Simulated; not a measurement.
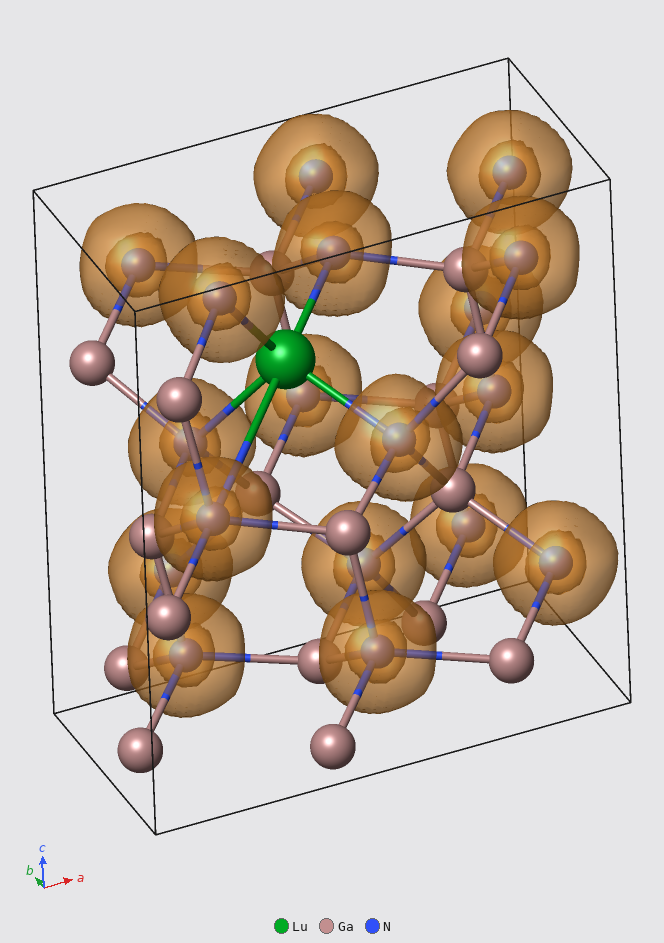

The picture shows: LuGa₁₇N₁₈ (cell with a defect). Isosurface of the ELF at 0.7 (orange), seen slightly off an axis. Only the valence region is drawn (cores and ρ < 0.01 e/Å³ removed). Sticks mark near contacts.

Level of theory: DFT PBE, scalar-relativistic, plane waves, PAW.

In a PAW calculation such maps are meaningful between the atoms, not at the nuclei.

Input

```
crystal:
  lattice:
    - [4.8275356946, 2.7871790329, 5.2431089265]
    - [-4.8275356947, 2.7871790328, 5.2431089265]
    - [1.0e-10, -5.5743580657, 5.2431089265]
  atoms:
    - { symbol: Lu, position: [0.3886005034, 0.3886005034, 0.7219338368] }
    - { symbol: Ga, position: [0.3886005034, 0.7219338368, 0.3886005034] }
    - { symbol: Ga, position: [0.7219338368, 0.0552671701, 0.7219338368] }
    - { symbol: Ga, position: [0.3886005034, 0.0552671701, 0.0552671701] }
    - { symbol: Ga, position: [0.7219338368, 0.3886005034, 0.3886005034] }
    - { symbol: Ga, position: [0.0552671701, 0.7219338368, 0.7219338368] }
    - { symbol: Ga, position: [0.7219338368, 0.7219338368, 0.0552671701] }
    - { symbol: Ga, position: [0.0552671701, 0.0552671701, 0.3886005034] }
    - { symbol: Ga, position: [0.0552671701, 0.3886005034, 0.0552671701] }
    - { symbol: Ga, position: [0.444156059, 0.7774893923, 0.7774893923] }
    - { symbol: Ga, position: [0.444156059, 0.1108227256, 0.444156059] }
    - { symbol: Ga, position: [0.7774893923, 0.444156059, 0.7774893923] }
    - { symbol: Ga, position: [0.444156059, 0.444156059, 0.1108227256] }
    - { symbol: Ga, position: [0.7774893923, 0.7774893923, 0.444156059] }
    - { symbol: Ga, position: [0.1108227256, 0.1108227256, 0.7774893923] }
    - { symbol: Ga, position: [0.7774893923, 0.1108227256, 0.1108227256] }
    - { symbol: Ga, position: [0.1108227256, 0.444156059, 0.444156059] }
    - { symbol: Ga, position: [0.1108227256, 0.7774893923, 0.1108227256] }
    - { symbol: "N", position: [0.5141772744, 0.5141772744, 0.8475106077] }
    - { symbol: "N", position: [0.5141772744, 0.8475106077, 0.5141772744] }
    - { symbol: "N", position: [0.8475106077, 0.180843941, 0.8475106077] }
    - { symbol: "N", position: [0.5141772744, 0.180843941, 0.180843941] }
    - { symbol: "N", position: [0.8475106077, 0.5141772744, 0.5141772744] }
    - { symbol: "N", position: [0.180843941, 0.8475106077, 0.8475106077] }
    - { symbol: "N", position: [0.8475106077, 0.8475106077, 0.180843941] }
    - { symbol: "N", position: [0.180843941, 0.180843941, 0.5141772744] }
    - { symbol: "N", position: [0.180843941, 0.5141772744, 0.180843941] }
    - { symbol: "N", position: [0.2363994966, 0.5697328299, 0.5697328299] }
    - { symbol: "N", position: [0.2363994966, 0.9030661632, 0.2363994966] }
    - { symbol: "N", position: [0.5697328299, 0.2363994966, 0.5697328299] }
    - { symbol: "N", position: [0.2363994966, 0.2363994966, 0.9030661632] }
    - { symbol: "N", position: [0.5697328299, 0.5697328299, 0.2363994966] }
    - { symbol: "N", position: [0.9030661632, 0.9030661632, 0.5697328299] }
    - { symbol: "N", position: [0.5697328299, 0.9030661632, 0.9030661632] }
    - { symbol: "N", position: [0.9030661632, 0.2363994966, 0.2363994966] }
    - { symbol: "N", position: [0.9030661632, 0.5697328299, 0.9030661632] }
  host:
    lattice:
      - [3.2183571298, 0.0, 0.0]
      - [-1.6091785649, 2.7871790328, 0.0]
      - [0.0, 0.0, 5.2431089265]
    atoms:
      - { symbol: Ga, position: [0.6666666667, 0.3333333333, 0.4991348436] }
      - { symbol: Ga, position: [0.3333333333, 0.6666666667, 0.9991348436] }
      - { symbol: "N", position: [0.6666666667, 0.3333333333, 0.8758651564] }
      - { symbol: "N", position: [0.3333333333, 0.6666666667, 0.3758651564] }
basis:
  ecutwfc: 420
  xc_grid: 2
kpoints:
  mp_grid: { grid: [2, 2, 2], shift: [0.5, 0.5, 0.5] }
hamiltonian:
  xc: pbe
scf:
  occupations: { method: gaussian, width: 0.02 }
output:
  forces: true
  stress: false
  eigenvalues: true
  charged_corrections: { defect_position: [0.3886005, 0.3886005, 0.72193384] }
  write_density: true
  write_potential: true
  elf: true
  volumetric_format: npy
relax:
  adjacent_minimum: "off"
  f_tol: 0.03
  max_steps: 40
```

Launched as:

```sh
dft run input.yaml --threads 8 --pin off --max-ram 16384MiB --backend cpu --events-out ev --progress --plain --runs-dir out
```

The fields are those of the relaxed geometry.

**Identify the bonds, lone pairs and shells in this picture.**

The ELF exceeds this value in 18 regions wrapped around N (the valence shell of each), counted in one cell of 36 atoms. Any copies at cell faces, edges or corners count once. Along the contacts the grid gives the following. Ga–N (1.93 Å): the ELF peaks at about 0.85 in the valence shell of N, 0.7 Å from its nucleus, and is about 0.45 at the midpoint. Lu–N (2.14 Å): the ELF peaks at about 0.85 in the valence shell of N, 0.6 Å from its nucleus, and drops to about 0.20 between the two atoms: no localised pair shows between them.

**Does the calculation give a band gap?**

It is gapped, with a Kohn–Sham gap of 3.2 eV at the computed k-points, an upper bound to the gap of this method.

Cost: the PBE relaxation behind this (36 atoms in its input) took 37 s of wall time on 8 threads of Arm Neoverse V1, with a peak memory of 1.1 GiB. The machine was shared, and the program was a development build.
